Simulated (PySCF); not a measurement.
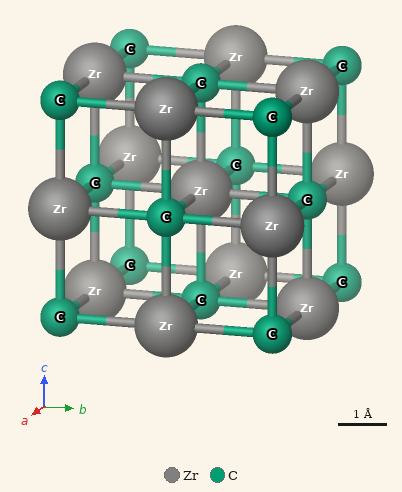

The structure as given in the input (ball-and-stick view of the cell 4 times as large as that of the calculation, set on its symmetry axes, seen slightly off an axis). An atom can appear more than once, as a periodic image.

**Run report: ZrC, tune calculation**

System: ZrC (2 atoms in the cell).
Method: Kohn-Sham DFT of a periodic cell in Gaussian orbitals, LDA, DZVP-MOLOPT-SR/GTH-PBE, no spin polarisation (PySCF 2.14.0).

The structure derives from an entry of the Crystallography Open Database. It belongs to a series of runs on one base structure; here: coulomb method = fft.

### Output
```
Discarded 0 diffused primitive functions, 0 contracted functions

PySCF version 2.14.0

[INPUT] verbose = 4
[INPUT] num. atoms = 2
[INPUT] num. electrons = 16
[INPUT] charge = 0
[INPUT] spin (= nelec alpha-beta = 2S) = 0
[INPUT] symmetry False subgroup None
[INPUT] Mole.unit = A
[INPUT] Symbol           X                Y                Z      unit          X                Y                Z       unit  Magmom
[INPUT]  1 Zr     2.365000000000   2.365000000000   2.365000000000 AA    4.469202284596   4.469202284596   4.469202284596 Bohr   0.0
[INPUT]  2 C      0.000000000000   0.000000000000   0.000000000000 AA    0.000000000000   0.000000000000   0.000000000000 Bohr   0.0

nuclear repulsion = -46.8871308249176
number of shells = 7
number of NR pGTOs = 157
number of NR cGTOs = 39
basis = {'C': 'DZVP-MOLOPT-SR-GTH-q4', 'Zr': 'DZVP-MOLOPT-SR-GTH-q12'}
ecp = {}
lattice vectors  a1 [0.000000000, 4.469202285, 4.469202285]
                 a2 [4.469202285, 0.000000000, 4.469202285]
                 a3 [4.469202285, 4.469202285, 0.000000000]
dimension = 3
low_dim_ft_type = None
Cell volume = 178.534
exp_to_discard = 0.02
rcut = 36.370812609706434 (nimgs = [8 8 8])
precision = 1e-08
pseudo = {'C': 'GTH-PBE-q4', 'Zr': 'GTH-PBE-q12'}
ke_cutoff = 160
    = [37 37 37] mesh (50653 PWs)

******** <class 'pyscf.pbc.scf.smearing.SmearingKRKS'> ********
method = SmearingKRKS
initial guess = minao
damping factor = 0
level_shift factor = 0
DIIS = <class 'pyscf.scf.diis.CDIIS'>
diis_start_cycle = 1
diis_space = 8
diis_damp = 0
SCF conv_tol = 1e-07
SCF conv_tol_grad = None
SCF max_cycles = 60
direct_scf = True
direct_scf_tol = 1e-13

******** PBC SCF flags ********
N kpts = 27
Exchange divergence treatment (exxdiv) = ewald
    madelung (= occupied orbital energy shift) = 0.17097988194731661
    Total energy shift due to Ewald probe charge = -1/2 * Nelec*madelung = -1.36783905558
Smearing method = fermi
DF object = <pyscf.pbc.df.fft.FFTDF object>
XC functionals = LDA_X,LDA_C_PW
small_rho_cutoff = 0
Uniform grid, mesh = [37 37 37]
Set gradient conv threshold to 0.000316228
nelec by numeric integration = 16.003607931478587
init E= -52.8617821326046
    sigma = 0.00183747  Optimized mu = 0.546611557717  entropy = 0.499853462324
nelec by numeric integration = 16.000000000000007
    Total E(T) = -52.7654632017649  Free energy = -52.7663816675063  E0 = -52.7659224346356
cycle= 1 E= -52.7654632017649  delta_E= 0.0963  |g|= 0.716  |ddm|= 16.8
    sigma = 0.00183747  Optimized mu = 0.516425900173  entropy = 0.499854311142
nelec by numeric integration = 15.999999999999936
    Total E(T) = -52.7697855529862  Free energy = -52.7707040202873  E0 = -52.7702447866367
cycle= 2 E= -52.7697855529862  delta_E= -0.00432  |g|= 0.479  |ddm|=  5.6
    sigma = 0.00183747  Optimized mu = 0.533859310445  entropy = 0.499853474094
nelec by numeric integration = 16.000000000000007
    Total E(T) = -52.7712043032477  Free energy = -52.7721227690108  E0 = -52.7716635361293
cycle= 3 E= -52.7712043032477  delta_E= -0.00142  |g|= 0.442  |ddm|= 1.51
    sigma = 0.00183747  Optimized mu = 0.529128378001  entropy = 0.49985346604
nelec by numeric integration = 16.000000000000004
    Total E(T) = -52.773698234604  Free energy = -52.7746167003523  E0 = -52.7741574674781
cycle= 4 E= -52.773698234604  delta_E= -0.00249  |g|= 0.00438  |ddm|= 0.669
    sigma = 0.00183747  Optimized mu = 0.529054385234  entropy = 0.499853466179
nelec by numeric integration = 16.000000000000007
    Total E(T) = -52.7736984753955  Free energy = -52.774616941144  E0 = -52.7741577082697
cycle= 5 E= -52.7736984753955  delta_E= -2.41e-07  |g|= 6.6e-05  |ddm|= 0.00694
    sigma = 0.00183747  Optimized mu = 0.529052328263  entropy = 0.49985346618
nelec by numeric integration = 16.000000000000007
    Total E(T) = -52.7736984754663  Free energy = -52.7746169412148  E0 = -52.7741577083406
cycle= 6 E= -52.7736984754663  delta_E= -7.08e-11  |g|= 1.88e-07  |ddm|= 0.000381
    sigma = 0.00183747  Optimized mu = 0.529052338154  entropy = 0.49985346618
nelec by numeric integration = 16.000000000000004
    Total E(T) = -52.7736984754664  Free energy = -52.7746169412149  E0 = -52.7741577083406
Extra cycle  E= -52.7736984754664  delta_E= -4.26e-14  |g|= 2.73e-07  |ddm|= 1.51e-06
converged SCF energy = -52.7736984754664
levels (eV)
k  0.0000  0.0000  0.0000   -34.126 -11.479 -11.479 -11.479 3.357 15.564 15.564 15.564 15.623 15.623 15.623 17.335 17.335
k -0.0000 -0.0000  0.3333   -34.056 -12.104 -11.538 -11.538 5.367 10.657 12.200 12.200 17.934 17.934 18.118 22.904 22.904
k -0.0000 -0.0000  0.6667   -34.056 -12.104 -11.538 -11.538 5.367 10.657 12.200 12.200 17.934 17.934 18.118 22.904 22.904
k  0.0000  0.3333 -0.0000   -34.056 -12.104 -11.538 -11.538 5.367 10.657 12.200 12.200 17.934 17.934 18.118 22.904 22.904
k  0.0000  0.3333  0.3333   -34.033 -12.029 -11.685 -11.685 4.742 11.379 13.313 14.341 14.341 18.497 19.949 19.949 22.099
k -0.0000  0.3333  0.6667   -34.009 -12.020 -11.983 -11.642 5.471 10.887 12.227 12.497 17.176 18.876 19.689 21.576 23.249
k  0.0000  0.6667 -0.0000   -34.056 -12.104 -11.538 -11.538 5.367 10.657 12.200 12.200 17.934 17.934 18.118 22.904 22.904
k  0.0000  0.6667  0.3333   -34.009 -12.020 -11.983 -11.642 5.471 10.887 12.227 12.497 17.176 18.876 19.689 21.576 23.249
k  0.0000  0.6667  0.6667   -34.033 -12.029 -11.685 -11.685 4.742 11.379 13.313 14.341 14.341 18.497 19.949 19.949 22.099
k  0.3333  0.0000  0.0000   -34.056 -12.104 -11.538 -11.538 5.367 10.657 12.200 12.200 17.934 17.934 18.118 22.904 22.904
k  0.3333  0.0000  0.3333   -34.033 -12.029 -11.685 -11.685 4.742 11.379 13.313 14.341 14.341 18.497 19.949 19.949 22.099
k  0.3333 -0.0000  0.6667   -34.009 -12.020 -11.983 -11.642 5.471 10.887 12.227 12.497 17.176 18.876 19.689 21.576 23.249
k  0.3333  0.3333  0.0000   -34.033 -12.029 -11.685 -11.685 4.742 11.379 13.313 14.341 14.341 18.497 19.949 19.949 22.099
k  0.3333  0.3333  0.3333   -34.056 -12.104 -11.538 -11.538 5.367 10.657 12.200 12.200 17.934 17.934 18.118 22.904 22.904
k  0.3333  0.3333  0.6667   -34.009 -12.020 -11.983 -11.642 5.471 10.887 12.227 12.497 17.176 18.876 19.689 21.576 23.249
k  0.3333  0.6667 -0.0000   -34.009 -12.020 -11.983 -11.642 5.471 10.887 12.227 12.497 17.176 18.876 19.689 21.576 23.249
k  0.3333  0.6667  0.3333   -34.009 -12.020 -11.983 -11.642 5.471 10.887 12.227 12.497 17.176 18.876 19.689 21.576 23.249
k  0.3333  0.6667  0.6667   -34.009 -12.020 -11.983 -11.642 5.471 10.887 12.227 12.497 17.176 18.876 19.689 21.576 23.249
k  0.6667  0.0000  0.0000   -34.056 -12.104 -11.538 -11.538 5.367 10.657 12.200 12.200 17.934 17.934 18.118 22.904 22.904
k  0.6667  0.0000  0.3333   -34.009 -12.020 -11.983 -11.642 5.471 10.887 12.227 12.497 17.176 18.876 19.689 21.576 23.249
k  0.6667  0.0000  0.6667   -34.033 -12.029 -11.685 -11.685 4.742 11.379 13.313 14.341 14.341 18.497 19.949 19.949 22.099
k  0.6667  0.3333  0.0000   -34.009 -12.020 -11.983 -11.642 5.471 10.887 12.227 12.497 17.176 18.876 19.689 21.576 23.249
k  0.6667  0.3333  0.3333   -34.009 -12.020 -11.983 -11.642 5.471 10.887 12.227 12.497 17.176 18.876 19.689 21.576 23.249
k  0.6667  0.3333  0.6667   -34.009 -12.020 -11.983 -11.642 5.471 10.887 12.227 12.497 17.176 18.876 19.689 21.576 23.249
k  0.6667  0.6667  0.0000   -34.033 -12.029 -11.685 -11.685 4.742 11.379 13.313 14.341 14.341 18.497 19.949 19.949 22.099
k  0.6667  0.6667  0.3333   -34.009 -12.020 -11.983 -11.642 5.471 10.887 12.227 12.497 17.176 18.876 19.689 21.576 23.249
k  0.6667  0.6667  0.6667   -34.056 -12.104 -11.538 -11.538 5.367 10.657 12.200 12.200 17.934 17.934 18.118 22.904 22.904
Mulliken charges [ 0.16912 -0.16912]
 ** Mulliken pop on meta-lowdin orthogonal AOs **
 ** Mulliken pop  **
pop of  0 Zr 4s           1.99988
pop of  0 Zr 5s           0.59912
pop of  0 Zr 6s           0.00303
pop of  0 Zr 4px          1.99930
pop of  0 Zr 4py          1.99930
pop of  0 Zr 4pz          1.99930
pop of  0 Zr 5px          0.01113
pop of  0 Zr 5py          0.01113
pop of  0 Zr 5pz          0.01113
pop of  0 Zr 4dxy         0.49769
pop of  0 Zr 4dyz         0.49769
pop of  0 Zr 4dz^2        0.66655
pop of  0 Zr 4dxz         0.49769
pop of  0 Zr 4dx2-y2      0.66655
pop of  0 Zr 5dxy         0.00525
pop of  0 Zr 5dyz         0.00525
pop of  0 Zr 5dz^2        0.00381
pop of  0 Zr 5dxz         0.00525
pop of  0 Zr 5dx2-y2      0.00381
pop of  0 Zr 4f-3         0.00292
pop of  0 Zr 4f-2         0.00184
pop of  0 Zr 4f-1         0.00298
pop of  0 Zr 4f+0         0.00283
pop of  0 Zr 4f+1         0.00298
pop of  0 Zr 4f+2         0.00307
pop of  0 Zr 4f+3         0.00292
pop of  1 C 2s            1.29680
pop of  1 C 3s            0.00049
pop of  1 C 2px           1.05213
pop of  1 C 2py           1.05213
pop of  1 C 2pz           1.05213
pop of  1 C 3px           0.00935
pop of  1 C 3py           0.00935
pop of  1 C 3pz           0.00935
pop of  1 C 3dxy          0.00436
pop of  1 C 3dyz          0.00436
pop of  1 C 3dz^2         0.00139
pop of  1 C 3dxz          0.00436
pop of  1 C 3dx2-y2       0.00139
 ** Mulliken atomic charges  **
charge of    0Zr =      0.49761
charge of    1C =     -0.49761
```

The run was set up as follows.

### The input
```python
import json
import numpy as np
from pyscf.pbc import gto, scf, dft, df

cell = gto.Cell()
cell.a = '''
  0.0000000000    2.3650000000    2.3650000000
  2.3650000000    0.0000000000    2.3650000000
  2.3650000000    2.3650000000    0.0000000000'''
cell.atom = '''
Zr   2.3650000000    2.3650000000    2.3650000000
C    0.0000000000    0.0000000000    0.0000000000'''
cell.unit = 'A'
cell.basis = {'C': 'DZVP-MOLOPT-SR-GTH-q4', 'Zr': 'DZVP-MOLOPT-SR-GTH-q12'}
cell.pseudo = {'C': 'GTH-PBE-q4', 'Zr': 'GTH-PBE-q12'}
cell.ke_cutoff = 160  # hartree
cell.exp_to_discard = 0.02
cell.precision = 1e-08
cell.max_memory = 26880  # MB
cell.verbose = 4
cell.build()

res = {}
kpts = cell.make_kpts([3, 3, 3])
mf = dft.KRKS(cell, kpts, xc='LDA_X,LDA_C_PW')
mf = mf.smearing(sigma=0.00183747, method='fermi')  # hartree
mf.conv_tol = 1e-07
mf.max_cycle = 60

mf.kernel()
res.update(converged=bool(mf.converged), e_tot=mf.e_tot, nelec=cell.nelectron, nao=cell.nao, mesh=list(map(int, cell.mesh)), a=cell.lattice_vectors().tolist(), coords=cell.atom_coords().tolist(),
           mo_energy=[np.real(x).tolist() for x in mf.mo_energy], mo_occ=[np.real(x).tolist() for x in mf.mo_occ])
res.update(e_free=mf.e_free, e_zero=mf.e_zero)
res.update(kpts=cell.get_scaled_kpts(kpts).tolist())
res['parts'] = {k: float(np.real(v)) for k, v in mf.scf_summary.items() if np.isscalar(v)}
json.dump(res, open('results.json', 'w'))
if not mf.converged:
    raise SystemExit('SCF not converged')

print('levels (eV)')
for i, kp in enumerate(res['kpts'][:40]):
    print('k %7.4f %7.4f %7.4f  ' % tuple(kp), ' '.join('%.3f' % (x * 27.211386) for x in res['mo_energy'][i][:13]))

# Mulliken populations
dm, s = np.asarray(mf.make_rdm1()), np.asarray(mf.get_ovlp())
sites = cell.aoslice_by_atom()[:, 2:]
tot = np.einsum('kij,kji->i', dm, s).real / len(kpts)
res['mulliken'] = [cell.atom_charge(i) - tot[a0:a1].sum() for i, (a0, a1) in enumerate(sites)]
print('Mulliken charges', np.round(res['mulliken'], 5))
res['meta_lowdin'] = mf.mulliken_meta()[1].tolist()
res['done'] = True
json.dump(res, open('results.json', 'w'))
```

Launched with:
```bash
OMP_NUM_THREADS=8 python -u run.py > log
```

### Key numbers

```json
{"quantity": "outcome", "value": "converged"}
{"quantity": "space group (tolerance 0.01 Å)", "value": "Fm-3m (225)"}
{"quantity": "electrons treated", "value": "16"}
{"quantity": "free energy", "value": "−1436.0705 eV"}
{"quantity": "total energy", "value": "−1436.0455 eV"}
{"quantity": "Fermi energy", "value": "14.396 eV"}
{"quantity": "gap on the k-point mesh", "value": "none (metallic)"}
{"quantity": "hardware", "value": "8 threads of Arm Neoverse N1, 90 GiB of memory available, host not shared"}
{"quantity": "wall time", "value": "1.9 min (CPU time 13 min)"}
{"quantity": "peak memory", "value": "1.8 GiB"}
```

Points of doubt noted for this run: coarse mesh; density mesh low for hard elements. The k-point mesh may be coarse for a cell of this size, so the results may not be converged.
